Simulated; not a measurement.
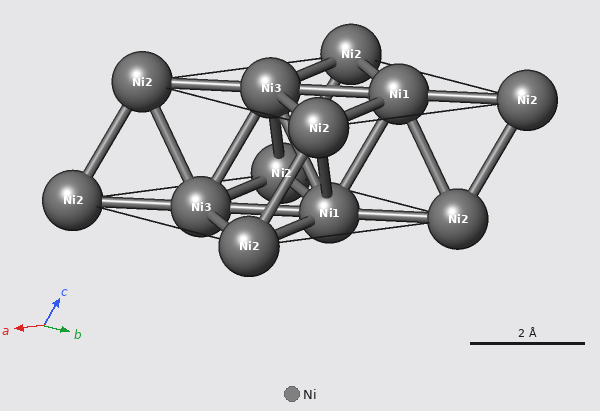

Figure 1. The structure as given in the input (ball-and-stick view of the cell of the calculation, seen at an oblique angle; atoms are numbered from 1 in the order of the input). Near neighbours in the crystal (not all of them lie inside the picture): Ni has 12 Ni at 2.29 to 2.44 Å.

## What a change does: single-point calculation on Ni

System: Ni (3 atoms in the cell).
Method of the first run: DFT, LDA, dispersion d3bjatm, plane waves, PAW, spin-polarised.

The structure derives from a Materials Project entry. Text and figures count atoms from 1; the logs count them from 0 in places.

## The input, the first run
```yaml
crystal:
  lattice:
    - [3.9621889631, 0.0, 0.0011196782]
    - [-1.9810944815, 3.4313564336, -0.0005598391]
    - [-1.3201316243, 0.0, 2.0475497503]
  atoms:
    - { symbol: Ni, position: [0.3333333333, 0.6666666667, 0.0], spin: 0.63 }
    - { symbol: Ni, position: [0.0, 0.0, 0.0], spin: 0.63 }
    - { symbol: Ni, position: [0.6666666667, 0.3333333333, 0.0], spin: 0.63 }
  symmetry: { detect: false }
basis:
  ecutwfc: 420
kpoints:
  mp_grid: { grid: [9, 9, 16] }
hamiltonian:
  xc: lda
  dispersion: d3bjatm
scf:
  occupations: { method: gaussian, width: 0.1 }
output:
  forces: true
  eigenvalues: true
  stress: true
magnetization:
  spin_polarized: true
```

Launched with:
```bash
dft run input.yaml --threads 4 --pin off --max-ram 8192MiB --backend cpu --events-out ev --progress --plain --runs-dir out
```

Hardware: 4 threads of Intel Xeon @ 2.70GHz, 189 GiB of memory available, shared host.

## Output, shortened to warnings, some set-up lines, iterations and results (the first run)
```
Warning: the engine holds no damping parameters fitted to this dispersion correction and functional, so the run takes those fitted to pbe (hamiltonian.dispersion, under Limitations)
Basis set: ecut = 420 eV, 543 PW (Γ)
Symmetry: 1 space group operations
k-points: 649 of 1296 (time reversal used)
Initial density: superposition of atomic densities (chi_scale 0.1, normalization cell)
[...]
SCF iter   1: F=—  HF=-17318.306982 eV  |F-HF|=—  |Δ(HF+E_count)|=         —  Δρ=1.22e-1 (↑4.12e-2 ↓1.22e-1)  dr2=4.02e0  dr2_m=4.41e-1  M=2.258 μB ∫|m|=2.348 μB  β_m=0.30  …
SCF iter   2: F=—  HF=-17317.396008 eV  |F-HF|=—  |Δ(HF+E_count)|=   9.11e-1  Δρ=2.67e-2 (↑2.48e-2 ↓2.67e-2)  dr2=5.24e-2  dr2_m=1.27e-1  M=2.102 μB ∫|m|=2.210 μB  β_m=0.32  …
SCF iter   3: F=—  HF=-17318.864512 eV  |F-HF|=—  |Δ(HF+E_count)|=    1.47e0  Δρ=2.05e-2 (↑2.05e-2 ↓1.01e-2)  dr2=5.47e-2  dr2_m=2.26e-2  M=1.986 μB ∫|m|=2.106 μB  β_m=0.50  …
SCF iter   4: F=—  HF=-17320.656627 eV  |F-HF|=—  |Δ(HF+E_count)|=    1.79e0  Δρ=2.58e-2 (↑1.17e-2 ↓2.58e-2)  dr2=2.00e-1  dr2_m=1.74e-2  M=1.761 μB ∫|m|=1.903 μB  β_m=0.54  …
SCF iter   5: F=—  HF=-17320.967306 eV  |F-HF|=—  |Δ(HF+E_count)|=   3.11e-1  Δρ=6.20e-3 (↑6.20e-3 ↓5.76e-3)  dr2=2.12e-2  dr2_m=4.94e-4  M=1.718 μB ∫|m|=1.860 μB  β_m=0.68  …
[... 6 lines ...]
SCF iter  12: F=—  HF=-17321.205913 eV  |F-HF|=—  |Δ(HF+E_count)|=   9.07e-7  Δρ=3.26e-5 (↑1.95e-5 ↓3.26e-5)  dr2=4.52e-7  dr2_m=1.83e-8  M=1.647 μB ∫|m|=1.798 μB  β_m=0.94  …
SCF iter  13: F=—  HF=-17321.205914 eV  |F-HF|=—  |Δ(HF+E_count)|=   1.64e-7  Δρ=2.05e-5 (↑9.07e-6 ↓2.05e-5)  dr2=1.43e-7  dr2_m=9.95e-9  M=1.647 μB ∫|m|=1.798 μB  β_m=0.69  …
SCF iter  14: F=—  HF=-17321.205914 eV  |F-HF|=—  |Δ(HF+E_count)|=   2.22e-9  Δρ=6.26e-6 (↑2.15e-6 ↓6.26e-6)  dr2=9.49e-9  dr2_m=1.48e-9  M=1.647 μB ∫|m|=1.798 μB  β_m=0.74  …
SCF iter  15: F=-17321.205914 eV  HF=-17321.205914 eV  |F-HF|=2.62e-8  |Δ(HF+E_count)|=   1.30e-8  Δρ=9.14e-6 (↑2.44e-6 ↓9.14e-6)  dr2=2.86e-8  dr2_m=2.91e-9  M=1.647 μB …
SCF 1 converged in 15 iterations: F = -17321.205914 eV  dr2 = 2.86e-8
SCF converged after 15 iterations
Magnetization: 1.6471 μB (27.8236 up, 26.1764 down)
Absolute magnetization: 1.8002 μB (∫|ρ↑−ρ↓|, with the PAW one-centre terms)
Spin contamination: 0.0088 ħ² per cell (⟨S²⟩ above its minimum at these occupations)
Per-site moments (μB) at R_I (Å): [(0.5725395157783955, 0.9436230191456378), (0.5725642706709754, 0.9436230191497497), (0.5725355199395885, 0.9436230191456378)]
Free energy (F): -17321.205914 eV
Harris-Foulkes:  -17321.205914 eV  (|F-HF|=2.62e-8)
Internal energy: -17321.182659 eV  (E = F + TS)
E sigma→0 (E₀):  -17321.194286 eV
Entropy (-TS):   -0.023255 eV (-7.752 meV/atom)
Fermi energy:    21.618463 eV
--- Per-component energies (eV) ---
  E_band       = -673.377032
  E_kinetic    = 860.116724
  E_local      = -9546.307550  (includes V_loc(G=0)·N_el)
  E_nonlocal   = 1913.699619
  E_hartree    = 4002.199354
  E_xc         = -259.127728
  E_vxc        = -335.555009  (∫ρ·V_xc dr)
  E_paw        = -4685.948044  (= ΣΔE_a)
  E_vpaw       = -1569.731599  (= ΣTr[D̂ρ^β])
  E_aug_tail   = 0.001210  (compensation charges beyond the density's cutoff)
  E_ewald      = -9605.691578
  E_disp       = -1.427026  (pairwise vdW)
  E_core_change = 1.302361  (= ΣΔE_core)
  E_smearing   = -0.023255  (= −TS)
  E_closure    = -0.000000  (closes the sum)
  Σ components = -17321.205914   (vs F -17321.205914, Δ=0.00e0)
--- Forces (eV/Å), atoms counted from 1 ---
  atom   1  Ni    -0.00000001    -0.00000977    -0.00000001
  atom   2  Ni     0.00000000     0.00000124    -0.00000000
  atom   3  Ni     0.00000001     0.00000853     0.00000001
  max |Σ_I F_I| component: 3.18e-9 eV/Å
--- Stress (GPa, compression-positive) ---
       33.091550      -0.000000       0.007288
       -0.000000      33.106166      -0.000001
        0.007288      -0.000000      -7.241920
  P = ⅓ Tr σ = 19.6519 GPa (196.519 kbar)
```

The second run used a changed input.

## The two runs side by side

| quantity | the first run | the second run |
| --- | --- | --- |
| outcome | converged | converged |
| free energy per atom (eV) | −5773.7353 | −5773.2596 |
| energy per atom, smearing taken to zero (eV) | −5773.7314 | −5773.2558 |
| gap on the mesh (eV) | 0.00 | 0.00 |
| net moment of the cell (μB) | 1.65 | 1.65 |
| absolute moment of the cell (μB) | 1.80 | 1.80 |
| pressure (GPa) | 19.65 | 26.91 |
| largest force (eV/Å) | 0.000 | 0.000 |
| SCF iterations | 15 | 12 |
| irreducible k-points | 649 | 365 |
| plane waves at Γ | 543 | 543 |
| wall time (shared host) | 92 s | 32 s |

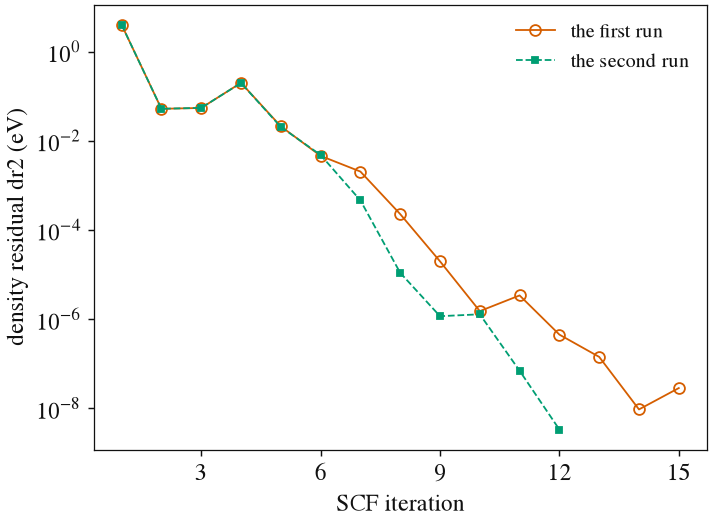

Figure 2. Convergence of the two runs: density residual dr2 against the SCF iteration. The first run takes 15 iterations in all, and the second run takes 12.

Which change of the input explains these differences?

The change (lines with − go, lines with + come):
```diff
-  symmetry: { detect: false }
-  dispersion: d3bjatm
+  populations: true
```

The total energies belong to different models, so their difference says nothing on which is more stable or more accurate. The pressure goes from 19.65 to 26.91 GPa. The dispersion correction adds attraction between all atoms, which pulls the cell inwards and lowers the pressure. The SCF takes 12 iterations against 15. The irreducible k-points go from 649 to 365. On the same kind of shared host the second run took about 0.35 times as long.

## Output, shortened to warnings, some set-up lines, iterations and results (the second run)
```
Basis set: ecut = 420 eV, 543 PW (Γ)
Symmetry: 12 space group operations
k-points: 365 of 1296
Initial density: superposition of atomic densities (chi_scale 0.1, normalization cell)
[...]
SCF iter   1: F=—  HF=-17316.881276 eV  |F-HF|=—  |Δ(HF+E_count)|=         —  Δρ=1.22e-1 (↑4.12e-2 ↓1.22e-1)  dr2=4.02e0  dr2_m=4.41e-1  M=2.258 μB ∫|m|=2.348 μB  β_m=0.30  …
SCF iter   2: F=—  HF=-17315.969426 eV  |F-HF|=—  |Δ(HF+E_count)|=   9.12e-1  Δρ=2.67e-2 (↑2.48e-2 ↓2.67e-2)  dr2=5.24e-2  dr2_m=1.27e-1  M=2.102 μB ∫|m|=2.209 μB  β_m=0.32  …
SCF iter   3: F=—  HF=-17317.438780 eV  |F-HF|=—  |Δ(HF+E_count)|=    1.47e0  Δρ=2.05e-2 (↑2.05e-2 ↓1.00e-2)  dr2=5.49e-2  dr2_m=2.26e-2  M=1.986 μB ∫|m|=2.106 μB  β_m=0.50  …
SCF iter   4: F=—  HF=-17319.228676 eV  |F-HF|=—  |Δ(HF+E_count)|=    1.79e0  Δρ=2.57e-2 (↑1.17e-2 ↓2.57e-2)  dr2=1.99e-1  dr2_m=1.73e-2  M=1.761 μB ∫|m|=1.903 μB  β_m=0.54  …
SCF iter   5: F=—  HF=-17319.542089 eV  |F-HF|=—  |Δ(HF+E_count)|=   3.13e-1  Δρ=6.16e-3 (↑6.16e-3 ↓5.56e-3)  dr2=2.05e-2  dr2_m=4.61e-4  M=1.718 μB ∫|m|=1.860 μB  β_m=0.67  …
SCF iter   6: F=—  HF=-17319.772994 eV  |F-HF|=—  |Δ(HF+E_count)|=   2.31e-1  Δρ=3.98e-3 (↑3.98e-3 ↓1.25e-3)  dr2=4.83e-3  dr2_m=7.47e-4  M=1.651 μB ∫|m|=1.800 μB  β_m=0.84  …
SCF iter   7: F=—  HF=-17319.777893 eV  |F-HF|=—  |Δ(HF+E_count)|=   4.90e-3  Δρ=2.95e-3 (↑2.95e-3 ↓1.26e-3)  dr2=4.63e-4  dr2_m=1.10e-3  M=1.646 μB ∫|m|=1.798 μB  β_m=0.70  …
SCF iter   8: F=—  HF=-17319.778907 eV  |F-HF|=—  |Δ(HF+E_count)|=   1.01e-3  Δρ=1.03e-3 (↑1.00e-3 ↓1.03e-3)  dr2=1.10e-5  dr2_m=2.61e-4  M=1.647 μB ∫|m|=1.799 μB  β_m=0.85  …
SCF iter   9: F=—  HF=-17319.778886 eV  |F-HF|=—  |Δ(HF+E_count)|=   2.06e-5  Δρ=1.31e-4 (↑1.31e-4 ↓7.53e-5)  dr2=1.17e-6  dr2_m=2.26e-6  M=1.647 μB ∫|m|=1.798 μB  β_m=0.87  …
SCF iter  10: F=—  HF=-17319.778887 eV  |F-HF|=—  |Δ(HF+E_count)|=   8.23e-7  Δρ=5.08e-5 (↑4.03e-5 ↓5.08e-5)  dr2=1.29e-6  dr2_m=1.20e-8  M=1.647 μB ∫|m|=1.798 μB  β_m=0.93  …
SCF iter  11: F=—  HF=-17319.778888 eV  |F-HF|=—  |Δ(HF+E_count)|=   5.43e-7  Δρ=1.13e-5 (↑1.13e-5 ↓9.92e-6)  dr2=7.00e-8  dr2_m=4.55e-10  M=1.647 μB ∫|m|=1.798 μB  β_m=0.97  …
SCF iter  12: F=-17319.778888 eV  HF=-17319.778888 eV  |F-HF|=2.23e-9  |Δ(HF+E_count)|=   8.09e-9  Δρ=2.98e-6 (↑1.71e-6 ↓2.98e-6)  dr2=3.36e-9  dr2_m=1.60e-10  M=1.647 μB …
SCF 1 converged in 12 iterations: F = -17319.778888 eV  dr2 = 3.36e-9
SCF converged after 12 iterations
Magnetization: 1.6471 μB (27.8236 up, 26.1764 down)
Absolute magnetization: 1.8002 μB (∫|ρ↑−ρ↓|, with the PAW one-centre terms)
Spin contamination: 0.0088 ħ² per cell (⟨S²⟩ above its minimum at these occupations)
Per-site moments (μB) at R_I (Å): [(0.5725462247468197, 0.9436230192399999), (0.5725462247468198, 0.9436230192399999), (0.5725462247468196, 0.9436230192400001)]
Free energy (F): -17319.778888 eV
Harris-Foulkes:  -17319.778888 eV  (|F-HF|=2.23e-9)
Internal energy: -17319.755633 eV  (E = F + TS)
E sigma→0 (E₀):  -17319.767260 eV
Entropy (-TS):   -0.023255 eV (-7.752 meV/atom)
Fermi energy:    21.618485 eV
--- Per-component energies (eV) ---
  E_band       = -673.375863
  E_kinetic    = 860.116918
  E_local      = -9546.302760  (includes V_loc(G=0)·N_el)
  E_nonlocal   = 1913.698111
  E_hartree    = 4002.195529
  E_xc         = -259.127931
  E_vxc        = -335.555274  (∫ρ·V_xc dr)
  E_paw        = -4685.947492  (= ΣΔE_a)
  E_vpaw       = -1569.732346  (= ΣTr[D̂ρ^β])
  E_aug_tail   = 0.001210  (compensation charges beyond the density's cutoff)
  E_ewald      = -9605.691578
  E_core_change = 1.302361  (= ΣΔE_core)
  E_smearing   = -0.023255  (= −TS)
  E_closure    = -0.000000  (closes the sum)
  Σ components = -17319.778888   (vs F -17319.778888, Δ=0.00e0)
--- Forces (eV/Å), atoms counted from 1 ---
  atom   1  Ni     0.00000000     0.00000000     0.00000000
  atom   2  Ni     0.00000000     0.00000000     0.00000000
  atom   3  Ni     0.00000000    -0.00000000    -0.00000000
  max |Σ_I F_I| component: 6.62e-27 eV/Å
--- Stress (GPa, compression-positive) ---
       40.330844       0.000000       0.007351
        0.000000      40.345696      -0.000000
        0.007353      -0.000000       0.058459
  P = ⅓ Tr σ = 26.9117 GPa (269.117 kbar)
--- Löwdin populations: 3 sites ---
  site symbol       q [e]    m [muB]
     0     Ni     17.7863     0.5677
     1     Ni     17.7863     0.5677
     2     Ni     17.7863     0.5677
  spilling = 0.011874 (of n_electrons = 54.000000)
```

For the first run: Warnings: the dispersion correction has no parameters fitted for this combination and takes those fitted for PBE.
